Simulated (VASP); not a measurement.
System: PbO, space group P4/nmm (No. 129), 4 atoms in the cell; a = 3.990 Å, c = 5.010 Å (tetragonal axes). The share of short-range exact exchange is varied in a hybrid of HSE form (ω = 0.2 Å⁻¹). VASP 6.6.1; VASP PAW PBE potentials, release 64 (Pb_d, O), no spin polarisation, no spin-orbit coupling, 4×4×3 k mesh, 520 eV cutoff, Fermi-Dirac smearing of 0.05 eV.

At 25 % the lowest conduction levels at the points plotted lie 1.83 eV (M), 3.29 eV (Γ) and 4.25 eV (X) above the valence top at Γ.

Q: How does each level move from 5 % to 50 %?

A: M rises by 1.28 eV, Γ rises by 1.67 eV and X rises by 1.59 eV. Straight lines have slopes of +0.28 at M, +0.37 at Γ and +0.35 at X (eV for each 10 % of exact exchange). The lowest is the one at M, over the whole range, so among these points the gap stays indirect.

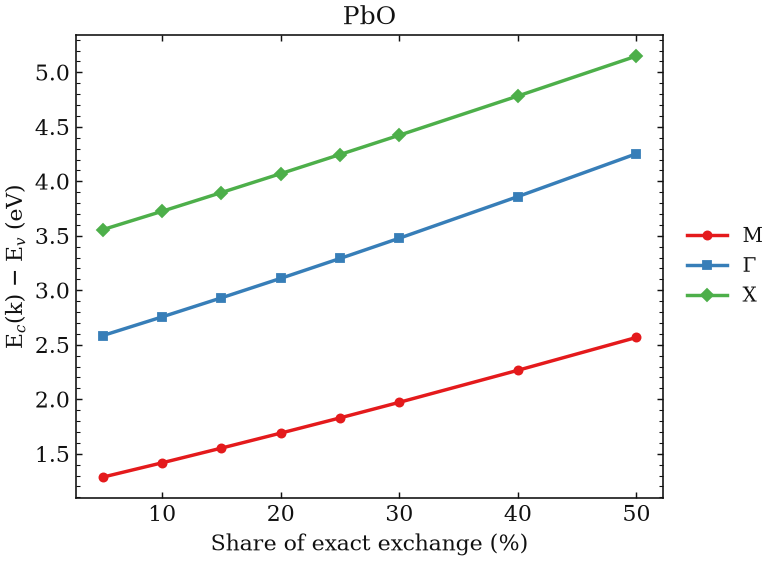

Lowest conduction level at each named k point, counted from the valence-band top at Γ.

```csv
exact exchange,M (eV),Γ (eV),X (eV)
5 %,1.29,2.58,3.56
10 %,1.42,2.76,3.72
15 %,1.55,2.93,3.90
20 %,1.69,3.11,4.07
25 %,1.83,3.29,4.25
30 %,1.97,3.48,4.42
40 %,2.27,3.86,4.78
50 %,2.57,4.25,5.15
```

The PAW data sets were made with another functional. Spin-orbit coupling is left out, which matters for Pb. The k mesh is thin for exact exchange. So large a share of exact exchange usually overstates gaps. A mesh with an odd division misses points of the zone boundary, where a smaller gap can lie.

Timing: 8 timed runs behind this (inputs of 4 atoms) took 7.4 to 9 min of wall time each (median 8.7 min), on one MPI rank of Intel Xeon 6975P-C (Granite Rapids). Launch command: `mpirun -np 1 vasp_std > vasp.out`. The hosts were shared, so the times are rough.
